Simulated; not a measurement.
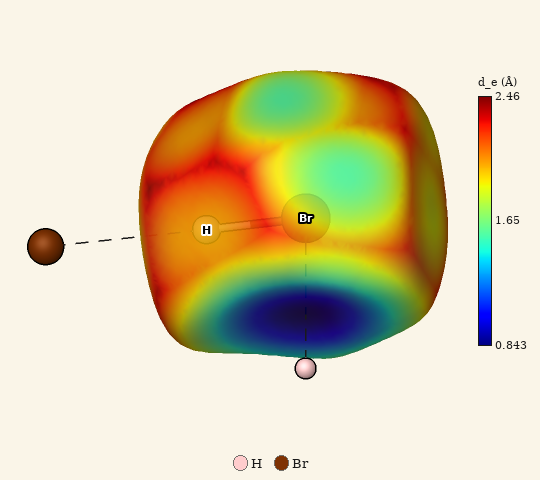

Hirshfeld surface computed for the HBr molecule in HBr (Cmc2_1, No. 36), coloured by d_e. Dashed lines lead to the closest neighbours outside.

The surface is where the fragment's share of the procrystal density (the sum of the densities of spherically averaged neutral Hartree-Fock atoms) equals one half. d_i and d_e are the distances from the surface to the nearest nucleus inside and outside. Van der Waals radii (Alvarez): H 1.20 Å, Br 1.86 Å. X–H bonds are as in the structure, not normalised.

Origin of the cell: a calculation's input that goes back to an entry of the Crystallography Open Database (an earlier step may have relaxed or displaced it).

```cif
data_structure
_symmetry_space_group_name_H-M 'P 1'
_symmetry_Int_Tables_number 1
_cell_length_a 6.1126
_cell_length_b 5.2260
_cell_length_c 5.3828
_cell_angle_alpha 90.000
_cell_angle_beta 90.000
_cell_angle_gamma 90.000
_cell_volume 171.95
loop_
_atom_site_label
_atom_site_type_symbol
_atom_site_fract_x
_atom_site_fract_y
_atom_site_fract_z
_atom_site_occupancy
H1 H 0.50000 0.44010 0.81566 1
H2 H 0.50000 0.55990 0.31566 1
Br1 Br 0.50000 0.24271 0.00534 1
Br2 Br 0.50000 0.75729 0.50534 1
H3 H 0.00000 0.94010 0.81566 1
H4 H 0.00000 0.05990 0.31566 1
Br3 Br 0.00000 0.74271 0.00534 1
Br4 Br 0.00000 0.25729 0.50534 1
```

Which contact with the surroundings is the closest relative to the atoms' sizes?

Answer. H···Br at 2.35 Å, 77 % of the sum of the van der Waals radii.

How is the surface shared among contacts (both directions of a pair summed)?

Answer. Br···H 73 %, Br···Br 16 %, H···H 11 %.

Give the size and shape of the surface.

Answer. It encloses about 39.5 Å³, has an area of about 59 Å² and a globularity of 0.96 (1 for a sphere).

Run time: the r2SCAN single point behind this (4 atoms in its input) took 2 s (wall time) on 4 threads (processor not recorded). Command: `dft run input.yaml --threads 4 --pin off --max-ram 3686MiB --backend cpu --events-out ev --progress --plain --runs-dir out`. The program was a development build.
